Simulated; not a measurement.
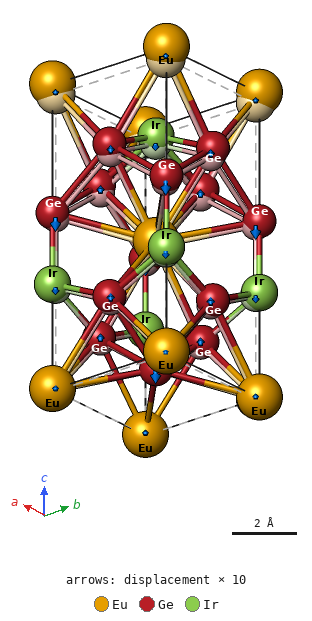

Solid EuGe$_{3}$Ir (built on the EuGe3Ir-type type), drawn pale, and a changed version of it, drawn solid. The blue arrows show how the atoms are displaced (without the part that the change of the cell carries along), magnified 10 times. The picture is a ball-and-stick view of the conventional cell (2 times the calculation's cell), seen from a free direction. Lengths and directions refer to the drawn axes.

The calculation used an electronic-structure code, DFT PBE, scalar-relativistic, plane waves, PAW. Settings: plane-wave cutoff 420 eV; k-point mesh 10 × 10 × 10; occupations gaussian; smearing width 0.05 eV; collinear spin.

### What was done to the structure, and with what result?

The volume is changed by +10.0 %. The cell's shape and the atoms are relaxed at that volume. It costs 47.9 meV per atom. The pressure goes from 0.0 to −6.9 GPa. The absolute magnetisation per cell goes from 6.94 to 6.97 μB (net moment 6.74 and 6.78 μB). Both are metals. The volume changes by +10.0 %, with a = b 4.455 → 4.607 Å (+3.4 %), c 10.135 → 10.428 Å (+2.9 %). The atom that moves furthest relative to the cell is a Ge atom (0.049 Å along −c). By element the largest moves are Ge 0.049 Å, Ir 0.025 Å, Eu 0.019 Å. Among the bonded contacts that change: Ge–Ge 2.744 → 2.878 Å, Eu–Ge 3.309 → 3.419 Å, Eu–Ge 3.439 → 3.539 Å, Eu–Ge 3.262 → 3.355 Å. The space group stays I4mm (No. 107).

Limits of the set-up: 4f states are treated without a Hubbard U.

Wall time of the runs with 5 atoms in the input: PBE fixed-volume relaxation, 2.9 min on 4 threads of Arm Neoverse V1; PBE cell relaxation, 3.1 min on 4 threads of Arm Neoverse V2. Launch command: `dft run input.yaml --threads 4 --pin off --max-ram 7168MiB --backend cpu --events-out ev --progress --plain --runs-dir out`. Each time covers all that its run computed. The hosts were shared, so the times are rough. The program was a development build.
